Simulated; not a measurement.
C32N: single-point calculation (part 2 of 2)

C32N (defect cell, 33 atoms in the cell); DFT, r2SCAN, dispersion d3bj, plane waves, PAW, spin-polarised; cutoff 500 eV, 2×2×2 k-mesh, Gaussian smearing of 0.02 eV, collinear spins. The structure derives from a Materials Project entry.

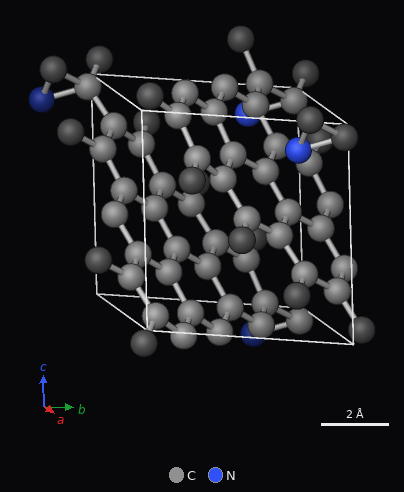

**Figure 1.** The structure as given in the input (ball-and-stick view of the cell of the calculation, seen slightly off an axis; neighbours outside the cell are drawn fainter). An atom can appear more than once, as a periodic image.

Output, continued:
```
--- Per-component energies (eV) ---
  E_band       = -339.141262
  E_kinetic    = 3036.504510
  E_local      = -5033.212701  (includes V_loc(G=0)·N_el)
  E_nonlocal   = 907.425844
  E_hartree    = 1519.450890
  E_xc         = -1569.688698
  E_vxc        = -2175.568571  (∫ρ·V_xc dr)
  E_paw        = -3355.937683  (= ΣΔE_a)
  E_vpaw       = -234.510900  (= ΣTr[D̂ρ^β])
  E_aug_tail   = 0.000181  (compensation charges beyond the density's cutoff)
  E_vtau       = 121.318395  (kinetic-family band-sum trace: ∫τ·v_τ [+ j·A + Jᵃ·Aᵃ] dr)
  E_ewald      = -3936.543680
  E_disp       = -2.513948  (pairwise vdW)
  E_core_change = -0.822324  (= ΣΔE_core)
  E_smearing   = -0.000000  (= −TS)
  E_closure    = -0.000000  (closes the sum)
  Σ components = -8435.337608   (vs F -8435.337608, Δ=0.00e0)
--- Forces (eV/Å), atoms counted from 1 ---
  atom   1  C      0.00004349    -0.03196320     0.00025831
  atom   2  C      0.02240417     0.02224085    -0.02958456
  atom   3  C      0.00780020    -0.04477491    -0.00927923
  atom   4  C      0.00298042    -0.04942299    -0.00491318
  atom   5  C      0.01068755    -0.00049943    -0.01240037
  atom   6  C     -0.01585093     0.00543807    -0.00813537
  atom   7  C      0.10049921     0.03382550    -0.00256074
  atom   8  C     -0.00609740    -0.01994608     0.01197823
  atom   9  C     -0.06465648    -0.05170178    -0.00536133
  atom  10  C      0.00904155     0.00732940    -0.00930997
  atom  11  C     -0.07248803     0.00448013     0.10136603
  atom  12  C     -0.02023774     0.09209782     0.01780759
  atom  13  C     -0.09420549    -0.01224603    -0.01653816
  atom  14  C     -0.00667909    -0.00555682     0.01155380
  atom  15  C     -0.05045688    -0.04315442    -0.02351020
  atom  16  C      0.04937640    -0.12860538     0.03952437
  atom  17  C     -0.00748935    -0.02774137     0.00280057
  atom  18  C     -0.00692123     0.05564253    -0.00281689
  atom  19  C     -0.01689996     0.01117546    -0.00929957
  atom  20  C      0.00194638    -0.01452850     0.01649092
  atom  21  C     -0.02031879     0.03376258     0.01535643
  atom  22  C      0.00346924    -0.07444112     0.03625011
  atom  23  C     -0.03803369     0.13130975     0.04513934
  atom  24  C      0.00548772    -0.01442018    -0.01415393
  atom  25  C      0.04832871     0.03670914     0.01990335
  atom  26  C     -0.01464772     0.02820486     0.02493837
  atom  27  C      0.12018943    -0.00749514     0.03734970
  atom  28  C      0.04094505     0.03033458    -0.02387120
  atom  29  C      0.08647690    -0.02399430     0.08732031
  atom  30  C     -0.01208093     0.03574461    -0.02705590
  atom  31  C      0.07574137     0.03732250    -0.00125689
  atom  32  C     -0.11125936    -0.05310431     0.01199391
  atom  33  N     -0.02148982     0.03784554    -0.27685537
  max |Σ_I F_I| component: 5.60e-3 eV/Å
--- Band table (eV; the first three rows and the last of 8) ---
  k-point 0 ↑: bands = ["-15.6720", "-13.3262", "-12.2016", "-12.1921", "-11.9829", "-11.9556", "-11.9198", "-10.6245", "-9.1821", "-9.1678", "-9.1327", "-9.0363", "-9.0209", "-8.4634", "-8.1768", "-8.1721", "-7.2290", "-6.9237", "-6.8770", "-5.9933", "-4.3204", "-4.1727", "-4.1495", "-4.1409", "-4.1029", "-3.6897", "-2.5879", "-2.3565", "-2.3266", "-2.3086", "-2.2914", "-2.2075", "-1.2177", "-1.1094", "-0.8806", "-0.8171", "-0.8093", "-0.7717", "-0.6752", "-0.0188", "-0.0120", "0.2395", "0.3095", "0.3809", "1.0327", "1.3172", "1.4986", "1.5205", "1.6910", "1.7384", "1.7810", "1.8322", "1.9615", "2.0309", "2.2403", "3.6002", "3.6299", "3.7964", "4.2052", "4.2488", "4.3000", "4.3104", "4.4275", "4.4919", "4.9541", "5.3019", "6.0677", "8.4024", "9.3387", "9.3725", "9.6730", "10.1280", "10.1503", "10.1735", "10.2903", "11.4321", "13.5941", "13.8780", "13.8856", "14.4845", "14.5798", "14.7191", "14.7561", "14.7931", "14.8590", "14.9153", "15.0137", "15.0591", "15.2235", "15.3364", "15.3575", "15.6425", "15.7181", "15.8420", "15.8893", "15.9304", "16.3719", "17.3358", "18.0562", "18.1712"]
  k-point 1 ↑: bands = ["-15.6695", "-13.2037", "-12.8453", "-12.4545", "-11.8932", "-11.0465", "-10.9333", "-10.8127", "-10.4201", "-10.1575", "-9.5314", "-8.8910", "-8.7065", "-8.6598", "-7.9176", "-7.1484", "-6.4932", "-6.1799", "-6.0830", "-5.7423", "-5.6190", "-5.5914", "-5.0171", "-4.3265", "-4.1014", "-3.2085", "-3.0772", "-2.6612", "-2.5411", "-2.4471", "-2.4269", "-1.2359", "-1.0103", "-0.7921", "-0.6894", "-0.6417", "-0.1870", "-0.1162", "-0.0421", "0.0695", "0.0849", "0.3003", "0.4759", "0.5639", "0.6414", "0.7370", "0.8554", "1.0936", "1.5218", "1.6457", "1.8676", "2.1784", "2.3037", "2.5430", "2.6924", "2.9417", "3.0640", "3.1791", "3.2605", "3.3538", "4.2503", "4.4713", "4.6688", "4.9086", "5.5473", "5.9017", "6.3196", "8.1365", "8.6949", "8.9532", "9.5584", "9.6165", "10.2370", "10.9547", "11.6864", "12.1687", "12.5423", "12.8481", "13.0085", "13.4688", "14.7696", "14.9543", "15.0010", "15.3260", "15.6054", "15.6466", "15.7496", "15.9200", "16.0596", "16.1246", "16.3466", "16.4152", "16.4885", "16.6397", "16.7070", "16.8356", "16.8859", "16.9726", "17.0675", "17.1101"]
  k-point 2 ↑: bands = ["-15.6693", "-13.2318", "-12.8004", "-12.4607", "-11.8867", "-11.0599", "-10.9437", "-10.8139", "-10.3795", "-10.2416", "-9.5049", "-8.8827", "-8.7315", "-8.6808", "-7.4868", "-7.1593", "-7.1570", "-6.0802", "-5.7910", "-5.7496", "-5.6616", "-5.6436", "-5.0241", "-4.3754", "-3.9563", "-3.3084", "-3.0879", "-2.5955", "-2.5833", "-2.4599", "-2.4268", "-1.2015", "-0.8715", "-0.8472", "-0.7378", "-0.6678", "-0.1679", "-0.0818", "-0.0015", "0.0527", "0.2100", "0.3217", "0.3755", "0.4878", "0.6978", "0.7628", "0.7899", "1.1491", "1.4369", "1.4552", "1.6745", "2.2049", "2.3972", "2.5096", "2.8183", "2.9187", "3.1166", "3.2171", "3.3923", "3.6200", "4.0415", "4.3506", "4.7683", "4.8083", "5.1904", "5.9735", "6.9025", "7.6804", "8.3617", "9.5520", "9.6149", "9.8093", "10.2715", "10.5633", "11.5175", "12.2770", "12.4259", "12.8588", "13.1332", "13.4839", "14.6897", "15.0095", "15.1787", "15.3160", "15.6134", "15.6622", "15.6815", "15.9098", "16.0089", "16.0548", "16.3550", "16.4599", "16.6182", "16.6670", "16.7716", "16.8004", "16.8647", "16.9545", "17.0726", "17.1275"]
  k-point 3 ↓: bands = ["-15.1091", "-13.1907", "-12.8038", "-12.4349", "-11.8191", "-11.0273", "-10.9188", "-10.7955", "-10.3911", "-10.1412", "-9.4253", "-8.8695", "-8.6997", "-8.6473", "-7.8118", "-7.1237", "-6.3776", "-6.1451", "-6.0671", "-5.7020", "-5.6039", "-5.5810", "-4.8311", "-4.2806", "-3.9929", "-3.1620", "-3.0201", "-2.6352", "-2.5204", "-2.4230", "-2.3447", "-1.1582", "-0.8967", "-0.7625", "-0.6667", "-0.6126", "-0.1111", "-0.0327", "0.0378", "0.0917", "0.1111", "0.3371", "0.4892", "0.5820", "0.6616", "0.7469", "0.9110", "1.1699", "1.5965", "1.6819", "1.9378", "2.2301", "2.3635", "2.6145", "2.7597", "3.0141", "3.1034", "3.2015", "3.3222", "3.4514", "4.3680", "4.6183", "4.9089", "5.5548", "5.8119", "6.3582", "7.4847", "8.1942", "8.8451", "9.0101", "9.5793", "9.6681", "10.4335", "11.0174", "11.7528", "12.2135", "12.5853", "12.8748", "13.0652", "13.5213", "14.7918", "14.9940", "15.0563", "15.3500", "15.6022", "15.6670", "15.7784", "15.9466", "16.0759", "16.1738", "16.3791", "16.4527", "16.5294", "16.6649", "16.7256", "16.8756", "16.9207", "17.0003", "17.0870", "17.1372"]
```

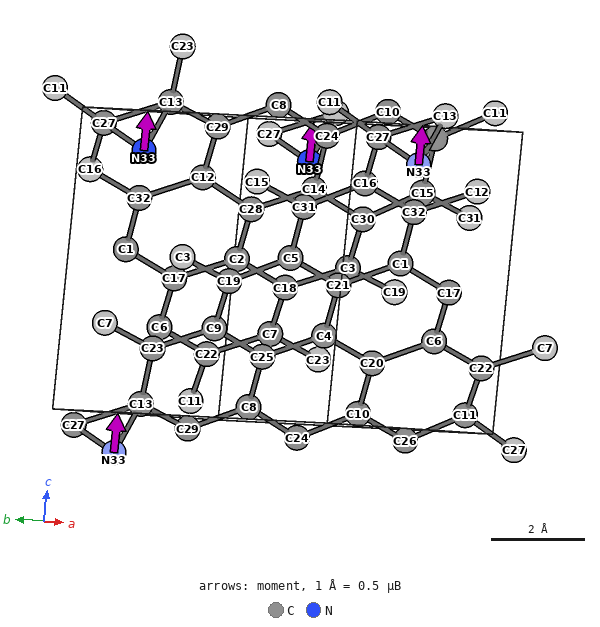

**Figure 2.** Magnetic moments of the sites as pink arrows (ball-and-stick view of the cell of the calculation, seen at an oblique angle; neighbours outside the cell are drawn fainter; atoms are numbered from 1 in the order of the input); small moments hardly show. The run is collinear, so the axis drawn is arbitrary. Site moments: N33 (0.44 μB). They are counted near the atoms and needn't add up to the moment of the cell.

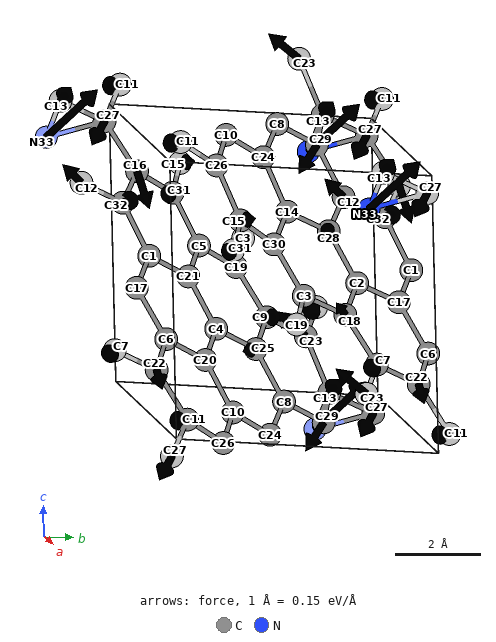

**Figure 3.** Forces on the atoms as black arrows (ball-and-stick view of the cell of the calculation, seen slightly off an axis; neighbours outside the cell are drawn fainter; atoms are numbered from 1 in the order of the input); the smallest are left out. The largest act on N33 (0.28 eV/Å); C16, C23 (0.14 eV/Å); C11, C27, C29 (0.13 eV/Å); C32 (0.12 eV/Å), among others. The geometry is not a stationary point of this energy.

Key numbers:

| quantity | value |
| --- | --- |
| outcome | converged |
| electrons treated | 133 |
| free energy | −8435.3376 eV |
| Fermi energy | 7.219 eV |
| gap on the k-point mesh | 0.49 eV |
| net moment of the cell | 1.00 μB |
| integrated absolute moment | 1.35 μB |
| largest force (length of the vector) | 0.280 eV/Å |
| hardware | 4 threads of Intel Xeon @ 2.50GHz (Skylake/Cascade Lake), 32 GiB of memory available, shared host |
| wall time | 31 s (CPU time 1.9 min) |
| peak memory | 1.2 GiB |

Settings noted for this run: hamiltonian.xc set to r2scan (from pbe); basis.ecutwfc removed. Notes on the run: no lower state was ruled out; the dispersion correction has no parameters fitted for this combination and takes those fitted for r2SCAN with other terms.
